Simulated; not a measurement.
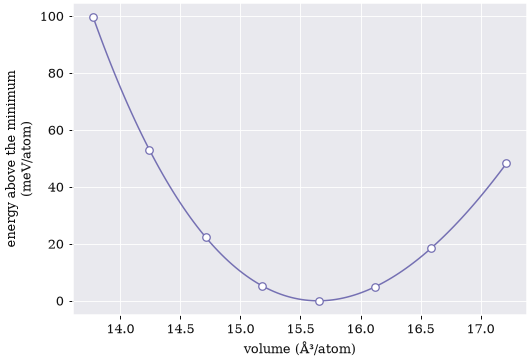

Plotted: energy above the minimum against volume for Ti₃Al₅, space group Pmmm (No. 47).

The given structure:
```
Ti Al
1.0
     3.88544    0.00000    0.00000
     0.00000    4.00179    0.00000
     0.00000    0.00000    8.05244
Ti Al
3 5
Direct
  0.00000 0.50000 0.26461
  0.00000 0.50000 0.73539
  0.50000 0.50000 0.00000
  0.00000 0.00000 0.00000
  0.00000 0.00000 0.50000
  0.50000 0.50000 0.50000
  0.50000 0.00000 0.24170
  0.50000 0.00000 0.75830
```

Calculation: third-order Birch-Murnaghan fit to density functional energies at scaled volumes of the given relaxed cell, shape and atoms relaxed at each volume (as far as symmetry leaves them free); energies count from the fitted minimum; plane waves with PAW datasets, Γ-centred k mesh. Level: PBEsol, no spin polarisation.

wave cutoff 420 eV; k mesh 10×10×6; occupations Gaussian; smearing width 0.1 eV.

From this curve and the settings, what does the calculation give for the pressure at the same points?

The pressure falls from 18.92 GPa at volume 13.773 Å³/atom to −9.09 GPa at 17.216 Å³/atom, and changes sign near 15.65 Å³/atom.

| volume (Å³/atom) | pressure (GPa) |
| --- | --- |
| 13.773 | 18.92 |
| 14.242 | 13.07 |
| 14.712 | 8.03 |
| 15.181 | 3.70 |
| 15.651 | −0.03 |
| 16.120 | −3.23 |
| 16.590 | −6.00 |
| 17.216 | −9.09 |

Wall time of the runs with 8 atoms in the input, where recorded: PBEsol fixed-volume relaxation (7 runs), 27 to 40 s each on 2 threads of Intel Xeon 6975P-C (Granite Rapids); PBEsol cell relaxation, 78 s on 2 threads of Arm Neoverse V1. The times give a sense of scale, and aren't a controlled comparison. The hosts were shared, so the times are rough. The program was a development build.
